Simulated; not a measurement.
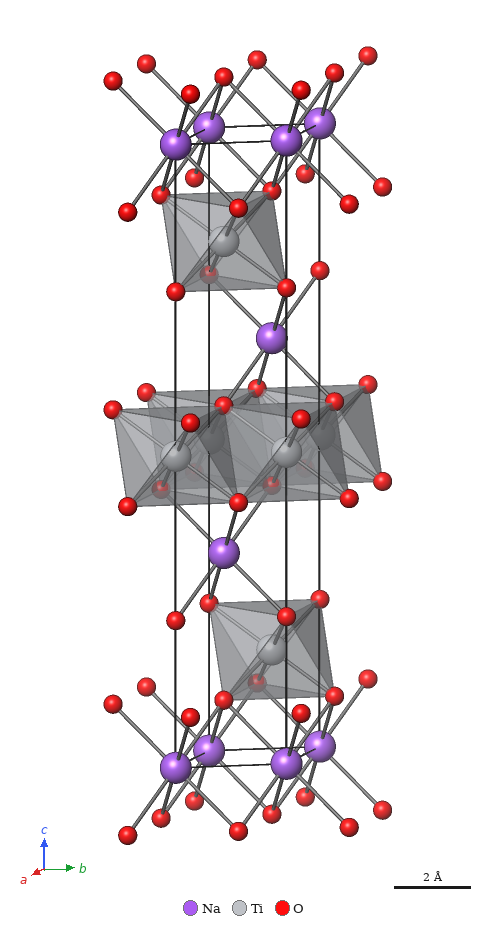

Shown here is a polyhedral view of the crystal, taken slightly off an axis. The edges of the conventional unit cell are marked. Some neighbours outside the box are added. Cell: a = 2.99 Å, b = 2.99 Å, c = 16.62 Å, α = 90.00°, β = 90.00°, γ = 120.00°.

The structure comes from a structure listed in the Materials Project. Earlier steps of the study, as a rule a relaxation of our own, may have changed the cell and positions, so they can lie some per cent off the listed ones. It was the input of a calculation with the program.

Question: Describe the crystal.

Answer: This is NaTiO$_{2}$. Space group: R-3m (No. 166). Lattice: rhombohedral (trigonal R). Among the common structure types it is α-NaFeO₂ type. Atoms per cell: 12 (3 Na, 3 Ti, 6 O). The polyhedra are TiO6 octahedra; they share edges. The coordination shell of Na holds six O in a distorted octahedral arrangement at about 2.4 Å. The neighbours of Ti are six O in an octahedral arrangement at about 2.1 Å. Each O atom is coordinated by three Ti and three Na in a distorted octahedral arrangement (about 2.1 Å to Ti, 2.4 Å to Na). Some metal-metal contacts may not be counted.

Calculation details: DFT PBE, scalar-relativistic, plane waves, PAW; E_cut = 420 eV, k-points about 0.14 Å⁻¹ apart, Gaussian smearing of 0.1 eV, no spin polarisation.

Question: Is it conducting or gapped at this level?

Answer: No gap: in this calculation bands cross the Fermi level.

Question: What does a Bader analysis give?

Answer: Na +0.85 e; Ti +1.89 e; O -1.37 e.

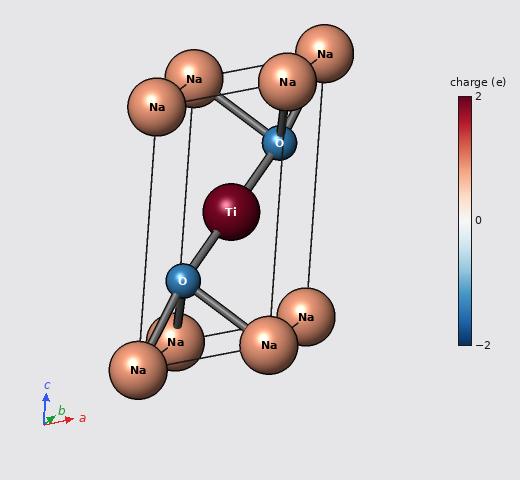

The atoms coloured by those charges. The run's cell of 4 atoms is drawn in a reduced setting, so axes and origin can differ from the first picture.

Question: Are forces and stress small enough to call this relaxed?

Answer: Yes. All forces vanish to within 0.01 eV/Å. The pressure is 0.0 GPa, close to zero.

The run behind this (4 atoms in its input, 2 SCF iterations) needed 2.5 min of wall time on one thread of Arm Neoverse N1, with a peak memory of 0.96 GiB. Launch command: `dft run input.yaml --threads 1 --pin off --max-ram 2560MiB --backend cpu --events-out ev --progress --plain --runs-dir out`. The host was shared, and the program was a development build.
